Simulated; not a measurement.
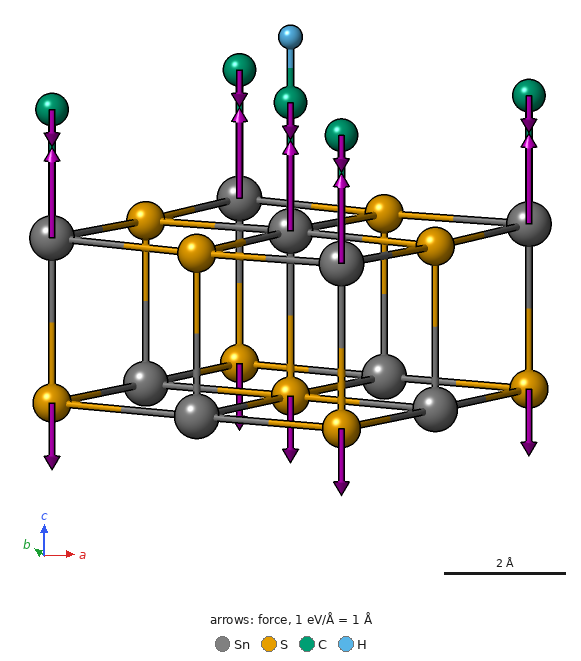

Starting geometry of a slab of composition Sn₃HCS₃ (cut from the Fm-3m phase) with the computed forces as purple arrows. Style: ball-and-stick. Shown: the atoms within 5.0 Å of the atom that moves most (axes of the 2 × 2 repeat of the cell, outlined in the plane, without the vacuum), slightly off an axis.

Case: CH put at a top Sn site. The slab is the (1 0 0) face of SnS with CH on it. 2 atoms are held fixed.

Method: DFT PBEsol, scalar-relativistic, plane waves, PAW.

Input file:
```yaml
crystal:
  lattice:
    - [4.0583734771, 0.0, 0.0]
    - [0.0, 4.0583734771, 0.0]
    - [0.0, 0.0, 25.8394068124]
  atoms:
    - { symbol: Sn, position: [0.0, 0.0, 0.3289549199] }
    - { symbol: S, position: [0.5, 0.5, 0.3289549199] }
    - { symbol: Sn, position: [0.5, 0.5, 0.4358306013] }
    - { symbol: S, position: [0.0, 0.0, 0.4362341402] }
    - { symbol: Sn, position: [0.0, 0.0, 0.5434668187] }
    - { symbol: S, position: [0.5, 0.5, 0.541896205] }
    - { symbol: C, position: [0.0, 0.0, 0.6270600689], spin: 1.0 }
    - { symbol: H, position: [0.0, 0.0, 0.6696307056] }
basis:
  ecutwfc: 420
kpoints:
  mp_grid: { grid: [7, 7, 1] }
hamiltonian:
  xc: pbesol
scf:
  occupations: { method: gaussian, width: 0.05 }
output:
  forces: true
  eigenvalues: true
  populations: true
  write_density: true
  write_potential: true
  elf: true
  volumetric_format: npy
magnetization:
  spin_polarized: true
relax:
  adjacent_minimum: "off"
  f_tol: 0.03
  max_steps: 70
  constraints: [{ sites: [0, 1] }]
efield:
  axis: 3
  dipole_correction: true
  ramp_width: 0.04
```

Launched with:
```bash
dft run input.yaml --threads 2 --pin off --max-ram 5120MiB --backend cpu --events-out ev --progress --plain --runs-dir out
```

What follows when this structure is relaxed?

Answer. It isn't relaxed: the largest force vector, on Sn5, is 1.54 eV/Å. The final displacements follow the starting forces only in part (cosine between the two patterns 0.49). After 4 geometry steps the energy has fallen by 0.226 eV per cell of the calculation. The largest force component left free by the constraints goes from 1.5 to 0.019 eV/Å. Sn5 moves most: 0.33 Å along the normal (+c). By element the largest moves are Sn 0.33 Å, C 0.25 Å, H 0.25 Å, S 0.14 Å. The lattice vectors keep their values. Near-neighbour distances that change, for instance: S4–Sn5 2.771 → 3.241 Å, Sn3–S6 2.741 → 2.859 Å, Sn5–C7 2.160 → 2.086 Å, Sn5–S6 2.870 → 2.880 Å. Bond angles that change, for instance: S6–Sn5–S6 178.4° → 170.2°, S6–Sn5–C7 90.8° → 94.9°.

Limits of the set-up: the periodic images lie only 4.1 Å apart, so the values are limited by the cell's size.

The PBEsol relaxation behind this (8 atoms in its input) took 2 min on 2 threads of Intel Xeon Platinum 8375C (Ice Lake), with a peak memory of 0.85 GiB. The host was shared, so the time is rough. The program was a development build.
